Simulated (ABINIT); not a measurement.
## Phonon calculation of NdN (part 3 of 3)

The same run, continued: NdN (2 atoms in the cell); Kohn-Sham DFT of a periodic cell, PBEsol, JTH PAW PBE v2.0, spin-polarised (ABINIT 10.8.3); cutoff 707.5 eV, 4×4×4 k-mesh, fermi-dirac of 0.05 eV, collinear spins. The structure derives from an entry of the Crystallography Open Database.

Geometry of the input (Å; fractional positions):
```
0.0000  2.4948  2.4948
2.4948  0.0000  2.4948
2.4948  2.4948  0.0000
Nd 0.5000  0.5000  0.5000
N  0.0000  0.0000  0.0000
```

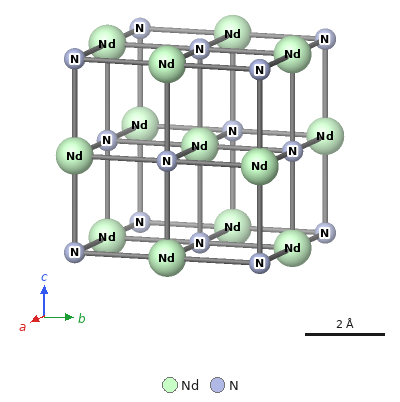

The structure (ball-and-stick view of the cell 4 times as large as that of the calculation, set on its symmetry axes, seen slightly off an axis). An atom can appear more than once, as a periodic image.

### Output, continued
```
-Cartesian components of stress tensor (GPa)         [Pressure=  2.5496E-01 GPa]
- sigma(1 1)= -2.54955317E-01  sigma(3 2)=  0.00000000E+00
- sigma(2 2)= -2.54955317E-01  sigma(3 1)=  0.00000000E+00
- sigma(3 3)= -2.54955317E-01  sigma(2 1)=  0.00000000E+00

================================================================================
== DATASET  2 ==================================================================

--- !DatasetInfo
iteration_state: {dtset: 2, }
dimensions: {natom: 2, nkpt: 128, mband: 22, nsppol: 2, nspinor: 1, nspden: 2, mpw: 1338, }
cutoff_energies: {ecut:  26.0, pawecutdg:  48.0, }
electrons: {nelect:   1.90000000E+01, charge:   0.00000000E+00, occopt:   3.00000000E+00, tsmear:   1.83746611E-03, }
meta: {optdriver: 1, rfphon: 1, }
...

 mkfilename : getwfk/=0, take file _WFK from output of DATASET   1.

 Real(R)+Recip(G) space primitive vectors, cartesian coordinates (Bohr,Bohr^-1):
 R(1)=  0.0000000  4.7144407  4.7144407  G(1)= -0.1060571  0.1060571  0.1060571
 R(2)=  4.7144407  0.0000000  4.7144407  G(2)=  0.1060571 -0.1060571  0.1060571
 R(3)=  4.7144407  4.7144407  0.0000000  G(3)=  0.1060571  0.1060571 -0.1060571
 Unit cell volume ucvol=  2.0956585E+02 bohr^3
 Angles (23,13,12)=  6.00000000E+01  6.00000000E+01  6.00000000E+01 degrees
 setup1 : take into account q-point for computing boxcut.

 Coarse grid specifications (used for wave-functions):

 getcut: wavevector=  0.0000  0.0000  0.0000  ngfft=  32  32  32
         ecut(hartree)=     26.000   => boxcut(ratio)=   2.09100

 Fine grid specifications (used for densities):

 getcut: wavevector=  0.0000  0.0000  0.0000  ngfft=  45  45  45
         ecut(hartree)=     48.000   => boxcut(ratio)=   2.11603
--------------------------------------------------------------------------------

 ==>  initialize data related to q vector <==

 The list of irreducible perturbations for this q vector is:
    1)    idir= 1    ipert=   1
    2)    idir= 1    ipert=   2

================================================================================

 The perturbation idir=   2  ipert=   1 is
 symmetric of a previously calculated perturbation.
 So, its SCF calculation is not needed.

 The perturbation idir=   3  ipert=   1 is
 symmetric of a previously calculated perturbation.
 So, its SCF calculation is not needed.

 The perturbation idir=   2  ipert=   2 is
 symmetric of a previously calculated perturbation.
 So, its SCF calculation is not needed.

 The perturbation idir=   3  ipert=   2 is
 symmetric of a previously calculated perturbation.
 So, its SCF calculation is not needed.

--------------------------------------------------------------------------------
 Perturbation wavevector (in red.coord.)   0.000000  0.000000  0.000000
 Perturbation : displacement of atom   1   along direction   1
 Found     4 symmetries that leave the perturbation invariant.
 symkpt : the number of k-points, thanks to the symmetries,
 is reduced to    40 .

--------------------------------------------------------------------------------

--------------------------------------------------------------------------------

 dfpt_looppert : total number of electrons, from k and k+q
  fully or partially occupied states are    1.900000E+01 and    1.900000E+01.
 Initialisation of the first-order wave-functions :
  ireadwf=   0

--- !BeginCycle
iteration_state: {dtset: 2, }
solver: {iscf: 7, nstep: 80, nline: 4, wfoptalg: 10, }
tolerances: {tolvrs: 1.00E-08, }
...

     iter   2DEtotal(Ha)        deltaE(Ha) residm    vres2    difmagsph maxmagsph
-ETOT  1   1039.2672830368      2.726E+02 3.881E+00 1.131E+07 0.000E+00 0.000E+00
 ETOT  2   6.1247833854824     -1.033E+03 1.138E+00 4.958E+04 0.000E+00 0.000E+00
 ETOT  3   1.0241784041371     -5.101E+00 5.800E-02 4.560E+03 1.744E-08 1.565E-08
 ETOT  4  0.81564086738926     -2.085E-01 3.625E-03 1.660E+02 7.135E-08 5.570E-08
 ETOT  5  0.80363426630371     -1.201E-02 4.436E-05 1.587E+01 2.283E-07 1.726E-07
 ETOT  6  0.80244280393962     -1.191E-03 1.007E-05 4.549E-01 1.031E-06 8.579E-07
 ETOT  7  0.80239937829155     -4.343E-05 2.243E-07 4.336E-02 5.535E-06 4.677E-06
 ETOT  8  0.80239671949600     -2.659E-06 4.573E-09 2.838E-03 2.648E-05 2.180E-05
 ETOT  9  0.80239657407098     -1.454E-07 9.919E-10 4.093E-04 1.140E-04 9.224E-05
 ETOT 10  0.80239667605785      1.020E-07 2.734E-11 8.252E-04 3.038E-04 2.115E-04
 ETOT 11  0.80239653423761     -1.418E-07 1.616E-11 8.953E-06 2.254E-04 1.384E-05
 ETOT 12  0.80239653420521     -3.240E-11 1.661E-12 3.639E-06 2.250E-05 8.660E-06
 ETOT 13  0.80239653372795     -4.773E-10 3.654E-13 1.058E-06 4.454E-06 4.207E-06
 ETOT 14  0.80239653320534     -5.226E-10 1.662E-13 2.831E-07 5.711E-06 1.504E-06
 ETOT 15  0.80239653312996     -7.537E-11 3.914E-14 8.377E-08 1.682E-07 1.336E-06
 ETOT 16  0.80239653310552     -2.444E-11 1.619E-14 2.001E-08 1.060E-06 2.766E-07
 ETOT 17  0.80239653306084     -4.468E-11 3.036E-15 4.360E-09 5.067E-07 2.301E-07

 At SCF step   17       vres2   =  4.36E-09 < tolvrs=  1.00E-08 =>converged.
 Integrated electronic and magnetization densities in atomic spheres:
 ------------------------------------------------------------------------------------------------------------
 Radius=ratsph(iatom), smearing ratsm=  0.0000. Diff(up-dn)=approximate z local magnetic moment.
    Atom    Radius    up_density   dn_density  Total(up+dn)  Diff(up-dn)
    1 Nd   2.50713     0.000000    -0.000000      0.000000     0.000000
    2  N   1.20497     0.000000     0.000000      0.000000    -0.000000
 ------------------------------------------------------------------------------------------------------------
  Sum:                 0.000000     0.000000      0.000000     0.000000
 Total magnetization (from the atomic spheres):                0.000000
 Total magnetization (exact up - dn):                          0.000000

================================================================================

 ----iterations are completed or convergence reached----

 Mean square residual over all n,k,spin=   37.485E-17; max=  30.360E-16

 2DEtotal=    0.8023965331E+00 Ha. Also 2DEtotal=    0.218343219836E+02 eV
    (2DErelax=   -7.6585235060E+02 Ha. 2DEnonrelax=    7.6665474713E+02 Ha)
    (  non-var. 2DEtotal :    8.0238964144E-01 Ha)

--------------------------------------------------------------------------------
 Perturbation wavevector (in red.coord.)   0.000000  0.000000  0.000000
 Perturbation : displacement of atom   2   along direction   1
 Found     4 symmetries that leave the perturbation invariant.
 symkpt : the number of k-points, thanks to the symmetries,
 is reduced to    40 .

--------------------------------------------------------------------------------

--------------------------------------------------------------------------------

 dfpt_looppert : total number of electrons, from k and k+q
  fully or partially occupied states are    1.900000E+01 and    1.900000E+01.
 Initialisation of the first-order wave-functions :
  ireadwf=   0

--- !BeginCycle
iteration_state: {dtset: 2, }
solver: {iscf: 7, nstep: 80, nline: 4, wfoptalg: 10, }
tolerances: {tolvrs: 1.00E-08, }
...

     iter   2DEtotal(Ha)        deltaE(Ha) residm    vres2    difmagsph maxmagsph
-ETOT  1   167.96573435281     -5.064E+02 9.514E+00 2.005E+06 0.000E+00 0.000E+00
 ETOT  2   6.5651957591189     -1.614E+02 1.984E-01 8.919E+04 1.074E-08 0.000E+00
 ETOT  3  0.59349280274147     -5.972E+00 1.212E-02 1.925E+03 3.337E-08 2.357E-08
 ETOT  4  0.46339595651261     -1.301E-01 3.254E-04 4.803E+01 1.141E-07 9.056E-08
 ETOT  5  0.46054403693494     -2.852E-03 8.784E-06 1.774E+00 4.566E-07 3.660E-07
 ETOT  6  0.46041747899255     -1.266E-04 6.563E-07 1.469E-01 2.172E-06 1.806E-06
 ETOT  7  0.46040096487672     -1.651E-05 2.607E-08 1.398E-02 1.332E-05 1.152E-05
 ETOT  8  0.46039967945091     -1.285E-06 2.257E-09 1.171E-03 5.794E-05 4.642E-05
 ETOT  9  0.46039973780773      5.836E-08 2.392E-10 9.524E-04 2.745E-04 2.280E-04
 ETOT 10  0.46039957966081     -1.581E-07 1.546E-11 3.072E-05 2.606E-04 3.255E-05
 ETOT 11  0.46039957508457     -4.576E-09 4.039E-12 4.518E-06 4.024E-05 7.691E-06
 ETOT 12  0.46039957449522     -5.894E-10 2.415E-12 8.124E-07 1.042E-05 2.729E-06
 ETOT 13  0.46039957444315     -5.207E-11 9.389E-14 1.781E-07 4.831E-07 3.212E-06
 ETOT 14  0.46039957446646      2.331E-11 3.580E-14 1.143E-07 5.284E-06 2.072E-06
 ETOT 15  0.46039957442053     -4.593E-11 6.043E-15 3.936E-08 8.632E-07 1.209E-06
 ETOT 16  0.46039957442542      4.889E-12 1.354E-15 1.143E-09 1.385E-06 1.758E-07

 At SCF step   16       vres2   =  1.14E-09 < tolvrs=  1.00E-08 =>converged.
 Integrated electronic and magnetization densities in atomic spheres:
 ------------------------------------------------------------------------------------------------------------
 Radius=ratsph(iatom), smearing ratsm=  0.0000. Diff(up-dn)=approximate z local magnetic moment.
    Atom    Radius    up_density   dn_density  Total(up+dn)  Diff(up-dn)
    1 Nd   2.50713    -0.000000    -0.000000     -0.000000    -0.000000
    2  N   1.20497     0.000000     0.000000      0.000000     0.000000
 ------------------------------------------------------------------------------------------------------------
  Sum:                -0.000000     0.000000     -0.000000    -0.000000
 Total magnetization (from the atomic spheres):               -0.000000
 Total magnetization (exact up - dn):                         -0.000000

================================================================================

 ----iterations are completed or convergence reached----

 Mean square residual over all n,k,spin=   20.227E-17; max=  13.540E-16

 2DEtotal=    0.4603995744E+00 Ha. Also 2DEtotal=    0.125281106472E+02 eV
    (2DErelax=   -6.7391438627E+02 Ha. 2DEnonrelax=    6.7437478584E+02 Ha)
    (  non-var. 2DEtotal :    4.6040157439E-01 Ha)

================================================================================

 ---- first-order wavefunction calculations are completed ----

 ==> Compute Derivative Database <==

  Dynamical matrix, in cartesian coordinates,
   if specified in the inputs, asr has been imposed
     j1       j2             matrix element
  dir pert dir pert     real part    imaginary part

   1    1   1    1         0.0179877863         0.0000000000
   1    1   1    2        -0.0179877863         0.0000000000

   2    1   2    1         0.0179877863         0.0000000000
   2    1   2    2        -0.0179877863         0.0000000000

   3    1   3    1         0.0179877863         0.0000000000
   3    1   3    2        -0.0179877863         0.0000000000

   1    2   1    1        -0.0179877170         0.0000000000
   1    2   1    2         0.0179877170         0.0000000000

   2    2   2    1        -0.0179877170         0.0000000000
   2    2   2    2         0.0179877170         0.0000000000

   3    2   3    1        -0.0179877170         0.0000000000
   3    2   3    2         0.0179877170         0.0000000000

  Phonon wavevector (reduced coordinates) :  0.00000  0.00000  0.00000
 Phonon energies in Hartree :
   0.000000E+00  0.000000E+00  0.000000E+00  8.791521E-04  8.791521E-04
   8.791521E-04
 Phonon frequencies in cm-1    :
   0.000000E+00  0.000000E+00  0.000000E+00  1.929516E+02  1.929516E+02
   1.929516E+02

== END DATASET(S) ==============================================================
================================================================================

 -outvars: echo values of variables after computation  --------
            acell      1.0000000000E+00  1.0000000000E+00  1.0000000000E+00 Bohr
           etotal1    -6.7848953992E+01
           etotal2     4.6039957443E-01
            fcart1    -0.0000000000E+00 -0.0000000000E+00 -0.0000000000E+00
                      -0.0000000000E+00 -0.0000000000E+00 -0.0000000000E+00
            fcart2     0.0000000000E+00  0.0000000000E+00  0.0000000000E+00
                       0.0000000000E+00  0.0000000000E+00  0.0000000000E+00
            rprim      0.0000000000E+00  4.7144406611E+00  4.7144406611E+00
                       4.7144406611E+00  0.0000000000E+00  4.7144406611E+00
                       4.7144406611E+00  4.7144406611E+00  0.0000000000E+00
           strten1    -8.6657550965E-06 -8.6657550965E-06 -8.6657550964E-06
                       0.0000000000E+00  0.0000000000E+00  0.0000000000E+00
           strten2     0.0000000000E+00  0.0000000000E+00  0.0000000000E+00
                       0.0000000000E+00  0.0000000000E+00  0.0000000000E+00
           xangst      2.4947745583E+00  2.4947745583E+00  2.4947745583E+00
                       0.0000000000E+00  0.0000000000E+00  0.0000000000E+00
             xred      5.0000000000E-01  5.0000000000E-01  5.0000000000E-01
                       0.0000000000E+00  0.0000000000E+00  0.0000000000E+00
 Calculation completed.
```

### File anaddb.abo
```
.Version 10.8.3 of ANADDB
================================================================================

 -outvars_anaddb: echo values of input variables ----------------------

 Miscellaneous information :
       eivec         1
         asr         1
      chneut         0
 First list of wavevector (reduced coord.) :
       nph1l         1
       qph1l
                     0.00000000E+00  0.00000000E+00  0.00000000E+00    1.000E+00

================================================================================

 read the DDB information and perform some checks

  ==== Info on the Cryst% object ====
 Real(R)+Recip(G) space primitive vectors, cartesian coordinates (Bohr,Bohr^-1):
 R(1)=  0.0000000  4.7144407  4.7144407  G(1)= -0.1060571  0.1060571  0.1060571
 R(2)=  4.7144407  0.0000000  4.7144407  G(2)=  0.1060571 -0.1060571  0.1060571
 R(3)=  4.7144407  4.7144407  0.0000000  G(3)=  0.1060571  0.1060571 -0.1060571
 Unit cell volume ucvol=  2.0956585E+02 bohr^3
 Angles (23,13,12)=  6.00000000E+01  6.00000000E+01  6.00000000E+01 degrees
 Time-reversal symmetry is present
 Reduced atomic positions [iatom, xred, symbol]:
    1)    0.5000000  0.5000000  0.5000000  Nd
    2)    0.0000000  0.0000000  0.0000000   N

 DDB file with 3 blocks has been read.

================================================================================

 Treat the first list of vectors

  Phonon wavevector (reduced coordinates) :  0.00000  0.00000  0.00000
 Phonon energies in Hartree :
   0.000000E+00  0.000000E+00  0.000000E+00  8.791521E-04  8.791521E-04
   8.791521E-04
 Phonon frequencies in cm-1    :
   0.000000E+00  0.000000E+00  0.000000E+00  1.929516E+02  1.929516E+02
   1.929516E+02

 Eigendisplacements
 (will be given, for each mode : in cartesian coordinates
   for each atom the real part of the displacement vector,
   then the imaginary part of the displacement vector - absolute values smaller than 1.0d-7 are set to zero)
  Mode number    1   Energy    0.000000E+00
 Attention : low frequency mode.
   (Could be unstable or acoustic mode)
   1  0.00000000E+00  0.00000000E+00 -1.86188344E-03
      0.00000000E+00  0.00000000E+00  0.00000000E+00
   2  0.00000000E+00  0.00000000E+00 -1.86188703E-03
      0.00000000E+00  0.00000000E+00  0.00000000E+00
  Mode number    2   Energy    0.000000E+00
 Attention : low frequency mode.
   (Could be unstable or acoustic mode)
   1  0.00000000E+00  1.86188344E-03  0.00000000E+00
      0.00000000E+00  0.00000000E+00  0.00000000E+00
   2  0.00000000E+00  1.86188703E-03  0.00000000E+00
      0.00000000E+00  0.00000000E+00  0.00000000E+00
  Mode number    3   Energy    0.000000E+00
 Attention : low frequency mode.
   (Could be unstable or acoustic mode)
   1  1.86188344E-03  0.00000000E+00  0.00000000E+00
      0.00000000E+00  0.00000000E+00  0.00000000E+00
   2  1.86188703E-03  0.00000000E+00  0.00000000E+00
      0.00000000E+00  0.00000000E+00  0.00000000E+00
  Mode number    4   Energy    8.791521E-04
   1  0.00000000E+00  0.00000000E+00 -5.80201707E-04
      0.00000000E+00  0.00000000E+00  0.00000000E+00
   2 -1.24561895E-07  2.23567328E-07  5.97484732E-03
      0.00000000E+00  0.00000000E+00  0.00000000E+00
  Mode number    5   Energy    8.791521E-04
   1  0.00000000E+00 -5.80201706E-04  0.00000000E+00
      0.00000000E+00  0.00000000E+00  0.00000000E+00
   2 -2.47920164E-07  5.97484732E-03 -2.23572497E-07
      0.00000000E+00  0.00000000E+00  0.00000000E+00
  Mode number    6   Energy    8.791521E-04
   1  5.80201707E-04  0.00000000E+00  0.00000000E+00
      0.00000000E+00  0.00000000E+00  0.00000000E+00
   2 -5.97484732E-03 -2.47924825E-07 -1.24552618E-07
      0.00000000E+00  0.00000000E+00  0.00000000E+00

 Analysis of degeneracies and characters (maximum tolerance=1.00E-06 a.u.)
 For each vibration mode, or group of modes if degenerate,
 the characters are given for each symmetry operation (see the list in the log file).
 Symmetry characters of vibration mode #   1
       degenerate with vibration modes #   2 to    3
  3.0 -3.0 -1.0  1.0 -1.0  1.0 -1.0  1.0  1.0 -1.0 -1.0  1.0  1.0 -1.0 -1.0  1.0
 -0.0  0.0 -0.0  0.0 -0.0  0.0  0.0 -0.0  1.0 -1.0 -1.0  1.0 -1.0  1.0  1.0 -1.0
  0.0 -0.0 -0.0  0.0  0.0 -0.0 -0.0  0.0  1.0 -1.0  1.0 -1.0 -1.0  1.0 -1.0  1.0
 Symmetry characters of vibration mode #   4
       degenerate with vibration modes #   5 to    6
  3.0 -3.0 -1.0  1.0 -1.0  1.0 -1.0  1.0  1.0 -1.0 -1.0  1.0  1.0 -1.0 -1.0  1.0
 -0.0  0.0  0.0 -0.0 -0.0  0.0  0.0 -0.0  1.0 -1.0 -1.0  1.0 -1.0  1.0  1.0 -1.0
 -0.0  0.0 -0.0  0.0  0.0 -0.0  0.0 -0.0  1.0 -1.0  1.0 -1.0 -1.0  1.0 -1.0  1.0

================================================================================

 anaddb : the run completed successfully.
```

Run time: the PBEsol phonon run behind this took 7.7 min on one thread of Arm Neoverse V1. The host was shared with other jobs, which can slow a run.
